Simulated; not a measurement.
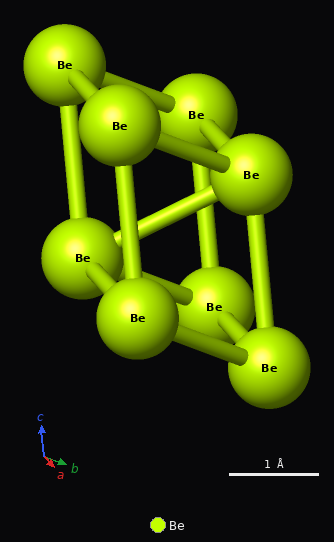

The structure (ball-and-stick view of the cell of the calculation, seen slightly off an axis). Near neighbours in the crystal (not all of them lie inside the picture): Be has 8 Be at 2.20 Å.

# Band-structure calculation, with input and output: Be

- system: Be (1 atom in the cell)
- method: DFT, PBEsol, all-electron LAPW, scalar-relativistic, no spin polarisation

The structure derives from a Materials Project entry. It belongs to a series of runs on one base structure; here: equal xx and yy strain of +2 %.

## The input
```yaml
crystal:
  lattice:
    - [-1.2781833703, 1.2781833703, 1.2531209513]
    - [1.2781833703, -1.2781833703, 1.2531209513]
    - [1.2781833703, 1.2781833703, -1.2531209513]
  atoms:
    - { symbol: Be, position: [0.0, 0.0, 0.0] }
kpoints:
  mp_grid: { grid: [23, 23, 23] }
  band_path:
    path:
      - [0.0, 0.0, 0.0]
      - [0.0, 0.0, 0.5]
      - [-0.5, 0.5, 0.5]
      - [0.0, 0.0, 0.0]
      - [0.4902921953, 0.4902921953, -0.4902921953]
      - [-0.4902921953, 0.5097078047, 0.4902921953]
      - [-0.5, 0.5, 0.5]
      - [0.0, 0.0, 0.5]
      - [0.25, 0.25, 0.25]
    npoints: 5
scf:
  occupations: { method: fermi_dirac, width: 0.03 }
hamiltonian:
  xc: pbesol
  pseudopotentials: { kind: all_electron, lapw: { basis_error: 0.00025 } }
output:
  forces: true
  stress: true
  eigenvalues: true
```

Launched with:
```bash
dft run input.yaml --threads 1 --pin off --max-ram 3072MiB --backend cpu --events-out ev --progress --plain --runs-dir out
```

## What the program printed
```
LAPW: plane waves up to 7.031 Å⁻¹, error target 2.5e-4 eV per atom; small_component_spin mean_spin; Be in spheres of 1.100 Å, 4 of its electrons in bands, Dirac shells [] (how accurate: hamiltonian.pseudopotentials.lapw.basis_error, Limitations)
Engine: dft, aarch64-unknown-linux-gnu
Pseudopotentials: kind: all_electron
Pseudopotential: Be, LAPW, valence charge 4, lapw/all_electron/scalar/gaussian/Be, Koelling and Harmon's equation, gaussian nucleus
Functional definition: PBEsol
  exchange = pbesol_x
  correlation = pbesol_c
Crystal: 1 atoms, lattice volume = 8.189 Å³
Basis set: ecut = 188.37305529507606 eV, 55 PW (Γ), exchange–correlation at level 2
Bands: 6, of which v1, the nominal top of the filled ones, is band 2 counted from 1 (1 counted from 0)
Symmetry: 16 space group operations
Space group: I4/mmm (ITA 139), of the structure as read, at distance tolerance 2.0e-5 Å
k-points: 936 of 12167
Non-local potential: Be, projectors of the file, none
Initial density: superposition of atomic densities (chi_scale 0.1, normalization cell)
Initial wavefunctions: plane waves of lowest kinetic energy (no species holds an atomic orbital)
Functional: x = pbesol(κ = 0.804, μ = 0.12345679012345678), c = pbesol(β = 0.046)
iter 1 solved again at ethr=1.22e-5 eV; its pass at ethr=1.00e-1 eV (dr2=4.90e-4 eV) is discarded
SCF iter   1: F=—  HF=-399.400852 eV  |F-HF|=—  |Δ(HF+E_count)|=         —  Δρ=3.58e-3  dr2=4.93e-4  ethr=1.22e-5  ⟨swp⟩=3.9  Hψ=52340  notcnv=0
preconditioner: auto → none  [metal: Δε(μ)=0.046 eV  Ē_g=18.428 eV  σ=0.030 eV  W_gap=0.37  n_scr=0 (ndim 8)  ℏωp=18.4 eV  f_vac=0.000  D(μ)=0.18/eV (n_scr^D=0)]
SCF iter   2: F=—  HF=-399.396400 eV  |F-HF|=—  |Δ(HF+E_count)|=   4.45e-3  Δρ=1.72e-3  dr2=1.13e-4  ethr=1.22e-5  ⟨swp⟩=2.0  Hψ=15726  notcnv=0
iter 3 solved again at ethr=1.54e-8 eV; its pass at ethr=2.83e-6 eV (dr2=6.15e-7 eV) is discarded
SCF iter   3: F=—  HF=-399.395660 eV  |F-HF|=—  |Δ(HF+E_count)|=   7.40e-4  Δρ=1.28e-4  dr2=6.14e-7  ethr=1.54e-8  ⟨swp⟩=2.0  Hψ=26985  notcnv=0
SCF iter   4: F=-399.395663 eV  HF=-399.395663 eV  |F-HF|=6.18e-9  |Δ(HF+E_count)|=   3.46e-6  Δρ=7.17e-6  dr2=1.97e-9  ethr=1.53e-8  ⟨swp⟩=2.0  Hψ=15728  notcnv=0
SCF 1 converged in 4 iterations: F = -399.395663 eV  dr2 = 1.97e-9
```

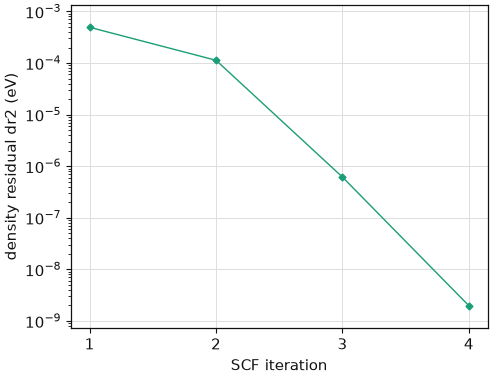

Convergence of the self-consistent field: density residual dr2 against the SCF iteration. The residual falls at every step.

```
NSCF: frozen V_eff on 41 k-points
SCF converged after 4 iterations
Free energy (F): -399.395663 eV
Harris-Foulkes:  -399.395663 eV  (|F-HF|=6.18e-9)
Internal energy: -399.395150 eV  (E = F + TS)
E sigma→0 (E₀):  -399.395406 eV
Entropy (-TS):   -0.000513 eV (-0.513 meV/atom)
Fermi energy:    9.092666 eV
--- Per-component energies (eV) ---
  E_band       = -175.447024
  E_kinetic    = 395.612205
  E_xc         = -76.544278
  E_electrostatic = -718.463077  (all electrons and nuclei)
  E_smearing   = -0.000513  (= −TS)
  E_closure    = 0.000000  (closes the sum)
  E_atoms      = -395.522351  (free atoms, spherical and without spin; not in F)
  Σ components = -399.395663   (vs F -399.395663, Δ=0.00e0)
  Basis errors (estimates in eV, not in F): energy 1.8e-4 per atom: plane waves 1.7e-4 (9.4e-5 summed), levels above the bands 1.8e-255, relativity 6.6e-10, radial functions 2.7e-6, core shells 0.0e0; eigenvalues (radial functions only) 4.2e-5; not estimated: angular momenta, meshes, grids; target (lapw.basis_error) 2.5e-4; muffin-tin radii Be 1.100 Å
--- Forces (eV/Å), atoms counted from 1 ---
  atom   1  Be     0.00000000     0.00000000    -0.00000000
  max |Σ_I F_I| component: 1.05e-31 eV/Å
--- Stress (GPa, compression-positive) ---
       -6.412535       0.000000       0.000000
        0.000000      -6.412535       0.000000
        0.000000       0.000000      -6.401550
  P = ⅓ Tr σ = -6.4089 GPa (-64.089 kbar)
--- Band table (eV; the first three rows and the last of 936) ---
  k-point 0: bands = ["-91.0989", "-2.8813", "27.7656", "27.7656", "27.9409", "38.4443"]
  k-point 1: bands = ["-91.0984", "-2.8171", "27.4108", "27.6903", "27.7084", "37.8174"]
  k-point 2: bands = ["-91.0972", "-2.6243", "26.3500", "27.0329", "27.5354", "36.3014"]
  k-point 935: bands = ["-91.0589", "12.2904", "12.7246", "13.4831", "18.7417", "19.1763"]
```

## File bands.tsv
```
# k_distance	band_0	band_1	band_2	band_3	band_4	band_5
# fermi_ev = 9.092666
# lock_threshold_ev = 1e-6
# [0, 0, 0] at k_distance = 0.000000
# [0, 0, 0.5] at k_distance = 1.737968
# [-0.5, 0.5, 0.5] at k_distance = 3.475935
# [0, 0, 0] at k_distance = 5.933793
# [0.4902921953, 0.4902921953, -0.4902921953] at k_distance = 8.392133
# [-0.4902921953, 0.5097078047, 0.4902921953] at k_distance = 11.834159
# [-0.5, 0.5, 0.5] at k_distance = 11.882834
# [0, 0, 0.5] at k_distance = 13.620802
# [0.25, 0.25, 0.25] at k_distance = 14.874309
# levels_relative_to = fermi_ev
# free_energy_ev = -399.395663
# largest_residual_norms_ev = 1.983e-3 1.775e-3 1.974e-3 3.384e-3 1.574e-3 2.044e-3
0.000000	-100.191562	-11.974010	18.672903	18.672903	18.848212	29.351680
0.347594	-100.189332	-11.634005	16.810702	17.692493	18.368969	26.798421
0.695187	-100.183538	-10.614320	12.150000	15.572415	17.526624	24.443051
1.042781	-100.176372	-8.931784	6.963410	13.734813	16.489597	22.192277
1.390374	-100.170572	-6.726364	2.466887	12.559763	15.696473	20.831981
1.737968	-100.168352	-5.159630	0.115331	12.159496	15.406746	20.377545
2.085561	-100.166733	-4.718829	0.264265	10.582350	15.516384	22.843519
2.433155	-100.162483	-3.404915	0.751443	8.069244	15.549249	20.303482
2.780748	-100.157235	-1.257518	1.641831	6.039648	14.095932	17.813223
3.128342	-100.152979	1.545867	2.843998	4.776405	11.264051	12.330908
3.475935	-100.151361	3.591231	3.591231	4.350079	9.390345	9.839392
3.967507	-100.154657	-0.811695	4.449497	5.202190	10.629999	14.839164
4.459079	-100.163839	-5.718780	6.989406	7.718756	13.359526	16.312354
4.950650	-100.176254	-9.223725	11.047365	11.711753	16.539573	18.135180
5.442222	-100.187164	-11.292136	15.928557	16.391946	17.799873	24.464272
5.933793	-100.191562	-11.974010	18.672903	18.672903	18.848212	29.351680
6.425461	-100.187186	-11.292450	16.277806	16.277806	17.826244	24.830042
6.917129	-100.176344	-9.226057	11.490335	11.490335	16.442658	18.218923
7.408797	-100.164077	-5.724701	7.322491	7.322491	13.441188	15.888732
7.900465	-100.154995	-0.797022	4.626199	4.626199	10.500939	15.073684
8.392133	-100.151391	3.599660	3.599660	4.256124	9.399358	9.943877
9.080538	-100.157360	-1.171963	1.824639	5.432161	13.629290	17.863725
9.768943	-100.166368	-4.576012	0.505635	10.088705	14.871256	22.170252
10.457348	-100.166368	-4.576012	0.505635	10.088705	14.871256	22.170252
11.145754	-100.157360	-1.171963	1.824639	5.432161	13.629290	17.863725
11.834159	-100.151391	3.599660	3.599660	4.256124	9.399358	9.943877
11.843894	-100.151380	3.596626	3.596626	4.289532	9.396113	9.906689
11.853629	-100.151372	3.594266	3.594266	4.315835	9.393590	9.877437
11.863364	-100.151366	3.592580	3.592580	4.334799	9.391787	9.856363
11.873099	-100.151363	3.591568	3.591568	4.346250	9.390706	9.843644
11.882834	-100.151361	3.591231	3.591231	4.350079	9.390345	9.839392
12.230428	-100.152979	1.545867	2.843998	4.776405	11.264051	12.330908
12.578021	-100.157235	-1.257518	1.641831	6.039648	14.095932	17.813223
12.925615	-100.162483	-3.404915	0.751443	8.069244	15.549249	20.303482
13.273208	-100.166733	-4.718829	0.264265	10.582350	15.516384	22.843519
13.620802	-100.168352	-5.159630	0.115331	12.159496	15.406746	20.377545
13.871503	-100.168162	-4.925896	0.148205	11.704854	13.029151	22.959616
14.122205	-100.167680	-4.225207	0.237983	9.484287	10.682809	26.929896
14.372906	-100.167072	-3.059081	0.357521	6.146028	9.632593	30.428336
14.623608	-100.166582	-1.430646	0.462583	3.186846	8.890237	33.111095
14.874309	-100.166395	0.505011	0.654652	0.654652	8.624748	35.287271
```

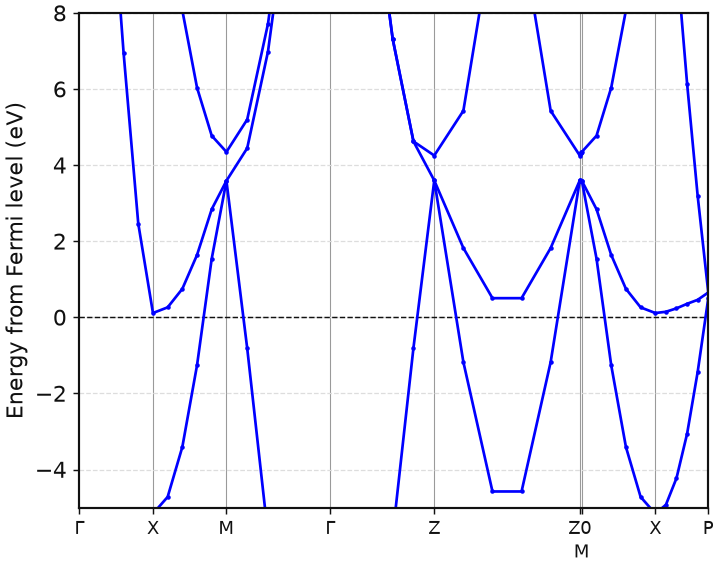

Band structure along Γ–X–M–Γ–Z–Z0–M–X–P, with energies from the Fermi level. Bands cross the Fermi level: a metal at this level of theory.

## Key numbers

- outcome: converged
- space group (tolerance 0.01 Å): I4/mmm (139)
- electrons in bands: 4
- free energy: −399.3957 eV
- Fermi energy: 9.093 eV
- pressure: −6.41 GPa
- electronic character: metal
- largest force (length of the vector): under 0.001 eV/Å
- hardware: 1 thread of Arm Neoverse V1, 24 GiB of memory available, shared host
- wall time: 16 s
- peak memory: 0.35 GiB

## Notes

The cell is under a tension of 6.4 GPa at this level, so it is not at its volume of zero pressure.
